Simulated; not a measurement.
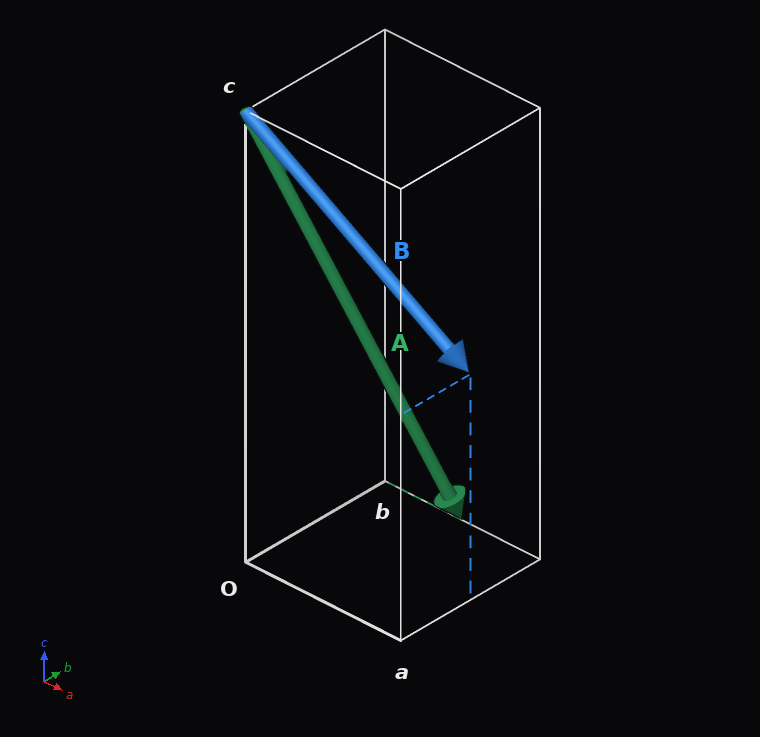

For InN, the input geometry of an electronic-structure calculation (not necessarily at equilibrium): each arrow starts at a corner of the unit cell and ends on its surface; where a tip isn't a corner, dashed lines run from it parallel to the axes. All values are computed from the atomic coordinates in the standard setting (tolerance 0.002 Å).

a = 3.551 Å, b = 3.551 Å, c = 5.733 Å, α = 90.00°, β = 90.00°, γ = 120.00°.

### Give [uvw] of each arrow.

Arrow A runs from (0, 0, 1) to (1/2, 1, 0), so [1 2 −2], in four indices [0 1 −1 −2]; Arrow B runs from (0, 0, 1) to (1, 1/2, 1/2), so [2 1 −1], in four indices [1 0 −1 −1].

### How long is the vector ua + vb + wc in each case, and what angles do the directions make?

A 13.010 Å; B 8.407 Å. A–B: 39.3°.

### In P6_3mc (No. 186), how many directions are equivalent to A (Laue class 6/mmm, both senses counted)?

12.

Timing: the calculation behind this (4 atoms in its input) took 3.6 min (wall time) on one thread of Arm Neoverse V1, with a peak memory of 0.8 GiB. The host was shared with other jobs. The program was a development build.
